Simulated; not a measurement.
```xyz
32
Lattice="0.0000 -7.6544 0.0000 7.6544 0.0000 0.0000 0.0000 0.0000 7.6544" Properties=species:S:1:pos:R:3 pbc="T T T"
Co    0.0172   -0.0113    3.8432
W     7.5129   -7.5724    0.1450
W     7.5776   -3.9680    3.6847
W     0.1526   -3.7264    7.5090
W     3.9737   -7.5059    3.7520
W     3.6832   -0.1470    7.5608
W     3.7317   -3.6759    3.9777
W     3.9775   -3.9717    0.1480
O     7.6247   -0.0057    1.9251
O     0.0449   -7.6499    5.7180
O     7.5593   -3.8381    1.8480
O     0.1479   -3.8478    5.7061
O     3.7680   -0.1017    1.9299
O     3.7402   -7.5328    5.7259
O     3.9687   -3.7084    1.9418
O     3.7178   -3.9224    5.7717
O     3.8542   -1.8739    3.9750
O     3.9349   -1.9398    7.5426
O     3.8445   -5.6697    3.7291
O     3.7092   -5.7643    0.1417
O     0.0012   -1.8851    3.8701
O     7.5339   -1.8932    7.5657
O     0.0117   -5.7478    3.7959
O     0.1142   -5.7521    7.5932
O     1.9464   -3.7049    0.0984
O     1.8991   -3.7332    3.7119
O     1.8805   -0.1491    0.0256
O     1.8927   -0.0376    3.8277
O     5.7711   -3.9695    7.5418
O     5.7582   -3.7608    3.9328
O     5.6767   -7.5458    0.0158
O     5.7540   -7.6179    3.8383
```

The SCF solution may not be the lowest one; Hubbard U of 3.32 eV on Co d and 6.2 eV on W d only; spin-polarised.

The calculation used DFT PBE+U, scalar-relativistic, plane waves, PAW.

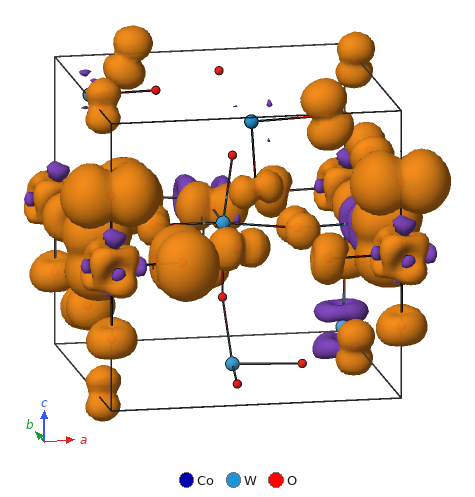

CoW7O24 (cell with a defect). Isosurfaces of the magnetisation density (up minus down) at +0.015 (orange) and −0.015 e/Å³ (purple), seen slightly off an axis. Sticks mark near contacts.

The density is the valence pseudo-density of a PAW calculation; it isn't the true density close to the nuclei.

### Describe the spin distribution.

The spin density sits on O: +0.6 μB (×3) in one cell of 32 atoms, with smaller moments on other sites: Co (up to +0.12 μB) and O (up to +0.10 μB): parallel moments (a ferromagnetic arrangement) in this solution. The cell of the calculation (32 atoms) carries 3.0 μB of net spin moment.

Time and hardware: the PBE+U relaxation behind this (32 atoms in its input) needed 25 min of wall time on 4 threads of virtual AMD Turin (Zen 5), with a peak memory of 2.8 GiB. The command was `dft run input.yaml --threads 4 --pin off --max-ram 10240MiB --backend cpu --events-out ev --progress --plain --runs-dir out`. The host was shared, and the program was a development build.
